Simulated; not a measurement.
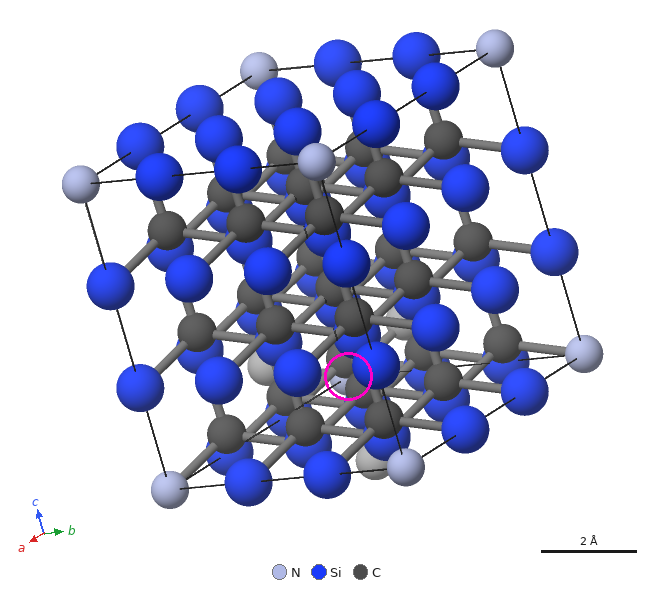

A ball-and-stick rendering, viewed slightly off an axis. The wireframe shows the simulation cell. The neighbours of the ringed atom that lie outside the box are added in fainter colours.

Cell constants: a = 9.24 Å, b = 9.24 Å, c = 9.24 Å, α = 60.00°, β = 60.00°, γ = 60.00°.

The composition is Si₂₆C₂₇N.

### Which Bravais lattice does it have?

Face-centred cubic.

### What is the coordination of Si?

Four C in a tetrahedral arrangement at about 1.9 Å.

### Describe the connectivity.

The bonds build a three-dimensional framework.

Provenance: a structure as deposited in the Crystallography Open Database, repeated into a supercell with a point defect put in. Earlier steps of the study may have refined or changed the cell and positions. The program was used for an electronic-structure calculation on it.

At this level of theory the cell isn't at rest (force components up to 1.0 eV/Å), so its distances can differ from those at equilibrium, the more so the softer the solid.

Timing: the run behind this (54 atoms in its input) needed 72 s (wall time) on one thread of Arm Neoverse V1. Command: `dft run input.yaml --threads 1 --pin off --max-ram 3072MiB --backend cpu --events-out ev --progress --plain --runs-dir out`. The host was shared, so the time is rough. The program was a development build.
